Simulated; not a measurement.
Take the following structure.

```yaml
crystal:
  lattice:
    - [4.92996, 0.00000, 0.00000]
    - [-2.46498, 4.26947, 0.00000]
    - [0.00000, 0.00000, 27.84540]
  atoms:
    - { symbol: C, position: [0.00000, 0.00000, 0.28700] }
    - { symbol: C, position: [0.00000, 0.50000, 0.28700] }
    - { symbol: C, position: [0.50000, 0.00000, 0.28700] }
    - { symbol: C, position: [0.50000, 0.50000, 0.28700] }
    - { symbol: C, position: [0.16667, 0.33333, 0.28700] }
    - { symbol: C, position: [0.16667, 0.83333, 0.28700] }
    - { symbol: C, position: [0.66667, 0.33333, 0.28700] }
    - { symbol: C, position: [0.66667, 0.83333, 0.28700] }
    - { symbol: C, position: [0.00000, 0.00000, 0.40841] }
    - { symbol: C, position: [0.00000, 0.50000, 0.40841] }
    - { symbol: C, position: [0.50000, 0.00000, 0.40841] }
    - { symbol: C, position: [0.50000, 0.50000, 0.40841] }
    - { symbol: C, position: [0.33333, 0.16667, 0.40841] }
    - { symbol: C, position: [0.33333, 0.66667, 0.40841] }
    - { symbol: C, position: [0.83333, 0.16667, 0.40841] }
    - { symbol: C, position: [0.83333, 0.66667, 0.40841] }
    - { symbol: C, position: [0.00000, 0.00000, 0.52967] }
    - { symbol: C, position: [0.00003, 0.50001, 0.52965] }
    - { symbol: C, position: [0.49998, 0.99997, 0.52965] }
    - { symbol: C, position: [0.49999, 0.50002, 0.52965] }
    - { symbol: C, position: [0.16668, 0.33336, 0.52967] }
    - { symbol: C, position: [0.16668, 0.83332, 0.52967] }
    - { symbol: C, position: [0.66667, 0.33333, 0.52969] }
    - { symbol: C, position: [0.66664, 0.83332, 0.52967] }
    - { symbol: F, position: [0.33333, 0.66667, 0.63765] }
    - { symbol: Si, position: [0.33333, 0.66667, 0.69425] }
    - { symbol: F, position: [0.33326, 0.96805, 0.71300] }
    - { symbol: F, position: [0.03195, 0.36521, 0.71300] }
    - { symbol: F, position: [0.63479, 0.66674, 0.71300] }
```

Question: Give a crystallographic description of this input.

Answer: This is SiC24F4. Cell content 1 Si, 24 C, 4 F; Z = 1. Each C atom is coordinated by three C in a trigonal planar arrangement at 1.42 Å. F is surrounded by one Si at 1.58 Å. The coordination shell of Si holds four F in a tetrahedral arrangement at 1.58 Å.

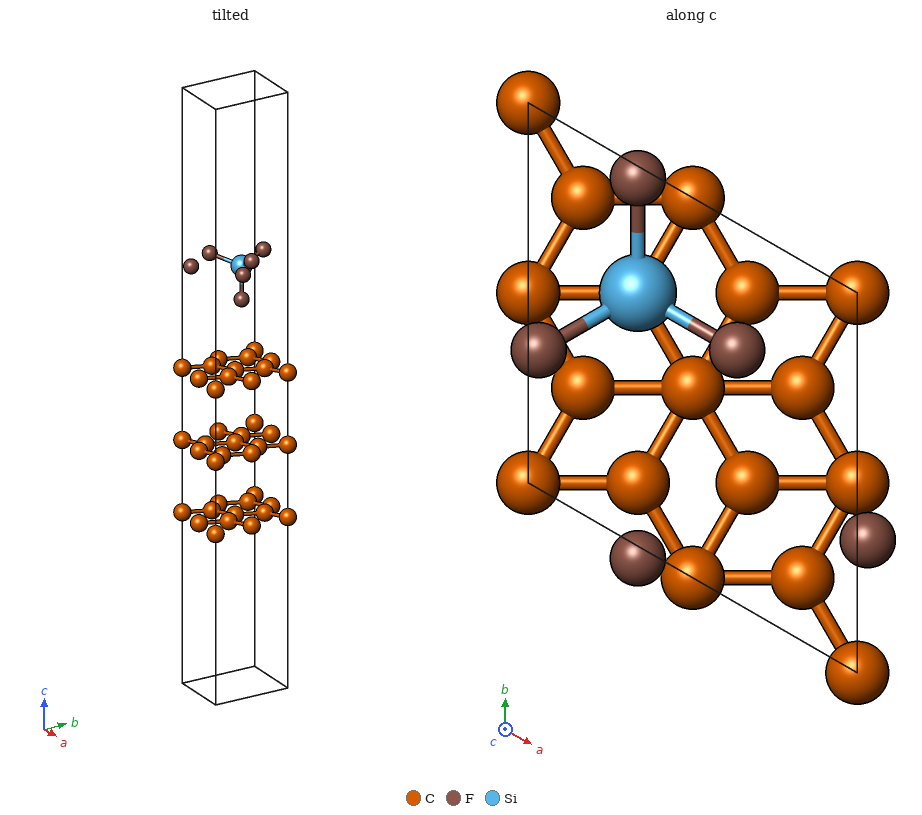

Crystal structure, ball-and-stick style, seen slightly off an axis and along the c axis. The lines enclose the simulation cell; boundary atoms appear with their images. Colours: silicon blue, carbon orange, fluorine brown.

Origin of the cell: a structure based on an entry of the Crystallography Open Database, from which, or from its relaxed cell, a slab was cut and an adsorbate added. The atoms were relaxed in a fixed cell with DFT PBE+D3(BJ), scalar-relativistic, plane waves, PAW, but for eight held in place.

Cost: a run of the PBE+D3(BJ) relaxation behind this (29 atoms in its input) took 5.8 min on 4 threads of Intel Xeon Platinum 8259CL (Skylake/Cascade Lake), with a peak memory of 1.6 GiB. The command was `dft run input.yaml --threads 4 --pin off --max-ram 10240MiB --backend cpu --events-out ev --progress --plain --runs-dir out`. The host was shared, so the time is rough. The program was a development build.
